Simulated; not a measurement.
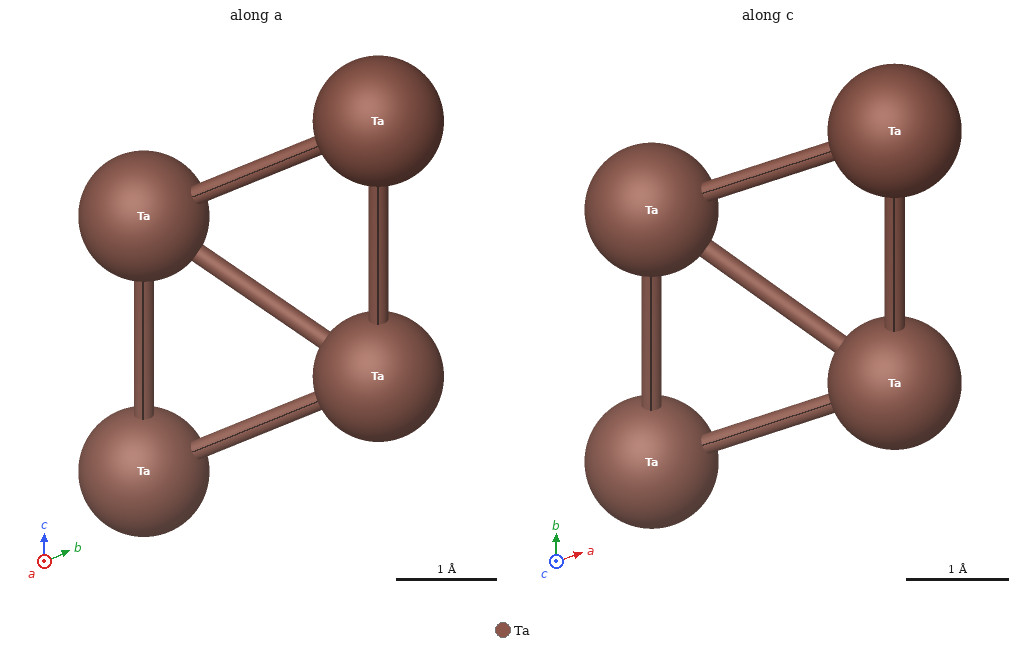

An orthographic ball-and-stick view of the structure, along the a axis and along the c axis. The frame is the simulation cell; atoms at its boundary are shown with their periodic copies.

This input was run:
```yaml
crystal:
  lattice:
    - [-0.0190322, 2.0411507, 2.0310227]
    - [2.1093459, 0.0026586, 2.0093319]
    - [2.1231031, 2.0332171, -0.0110986]
  atoms:
    - { symbol: Ta, position: [0.0, 0.0, 0.0] }
basis:
  ecutwfc: 420
kpoints:
  mp_grid: { grid: [16, 16, 16] }
hamiltonian:
  xc: pbe
scf:
  occupations: { method: gaussian, width: 0.1 }
output:
  forces: true
  stress: true
  eigenvalues: true
  populations: true
```
Run as:
```sh
dft run input.yaml --threads 1 --pin off --max-ram 1331MiB --backend cpu --events-out ev --progress --plain --runs-dir out
```

Results below were computed with DFT PBE, scalar-relativistic, plane waves, PAW; the settings were a kinetic-energy cutoff of 420 eV, k-grid 16×16×16, Gaussian smearing of 0.1 eV, no spin polarisation.

How large a gap does the method give, if there is one?

A metal: bands cross the Fermi level.

What is the pressure at this volume?

The computed pressure is 15.1 GPa (compressed: it would expand). The stress isn't hydrostatic: its largest component is 19.7 GPa in size.

Starting structure: a structure as deposited in the Crystallography Open Database. The cell was then strained or its atoms displaced on purpose. A calculation with the program used it as input.

At this level of theory the cell isn't at rest (compressed, at 15 GPa), so its distances can differ from those at equilibrium, the more so the softer the solid.

Timing: the PBE single point behind this needed 25 s on one thread (processor not recorded). The program was a development build.
